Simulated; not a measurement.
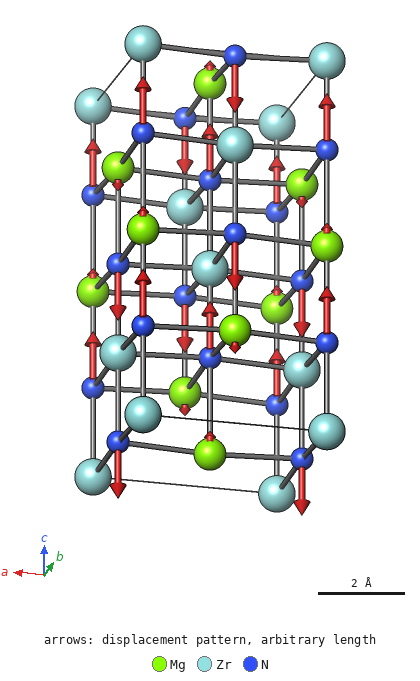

Lattice vibrations of solid MgZrN2, space group I4₁/amd (No. 141), at the zone centre. The optical levels lie at 164 (×2), 194, 206 (×2), 229, 279, 305 (×2), 315, 347 (×2), 375 (×2), 490 (×2), 498 (×2), 501, 516, 533 cm⁻¹. One mode is drawn. Displacements are drawn as red arrows; their common scale and sign are arbitrary. A ball-and-stick model of the conventional cell (2 times the calculation's cell), seen from a free direction. Lengths and directions refer to the drawn axes. Only the shorter bonds are drawn.

All numbers below come from DFT PBE, scalar-relativistic, plane waves, PAW. Settings: plane-wave cutoff 420 eV; k-point mesh 8 × 8 × 8; occupations gaussian; smearing width 0.05 eV; no spin polarisation.

Frequencies are those without the non-analytic (LO–TO) term.

To which level does it belong?

The level at 533 cm⁻¹. This is the B₁g mode, the highest optical level, Raman-active by symmetry. The Zr atoms hardly move; all motion is along c; atoms of one kind move against one another, with no net shift of any sublattice; it stretches short N–Zr bonds (2.22 Å); the kinetic energy is shared as N 95 %, Mg 4 %, Zr 1 %.

Cost: the PBE phonon run behind this needed 3.6 min (wall time) on 2 threads of Intel Xeon Platinum 8175M (Skylake/Cascade Lake), with a peak memory of 0.88 GiB. Launch command: `dft run input.yaml --threads 2 --pin off --max-ram 5120MiB --backend cpu --events-out ev --progress --plain --runs-dir out`. The host was shared, so the time is rough. The program was a development build.
